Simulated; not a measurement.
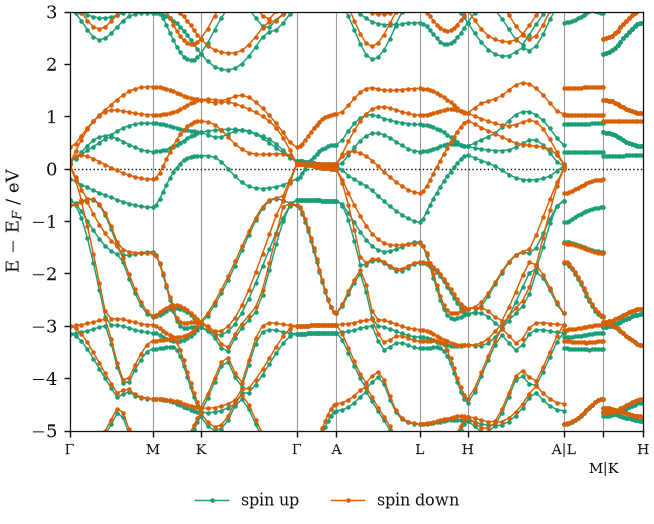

Band structure of CdI2-type VS2, space group P-3m1 (No. 164), 3 atoms in the cell (a = 3.270 Å, c = 5.933 Å (hexagonal axes)). Method: BLYP, built-in PAW, collinear spin, ferromagnetic start, no spin-orbit coupling, 9×9×5 k mesh, 420 eV cutoff, Fermi-Dirac smearing of 0.05 eV. Energies are counted from the Fermi level.

A metal: bands cross the Fermi level along this path. Bands cross the Fermi level on Γ–M, M–K, K–Γ, Γ–A, A–L, L–H and H–A, and not on L–M and K–H. At Γ the nearest levels lie 0.20 eV below and 0.09 eV above the Fermi level.

The run ends ferromagnetic, with 0.67 μB a cell. The magnetic state is the one that this start led to; another may lie lower. The PAW data sets were made with another functional. The cell is at 5 GPa in this functional. The cell is a database's computed one.

The BLYP band structure behind this (3 atoms in its input) took 5.6 s on 2 threads of Intel Xeon Platinum 8488C (Sapphire Rapids), with a peak memory of 0.45 GiB. The host was shared, so the time is rough. The program was a development build.
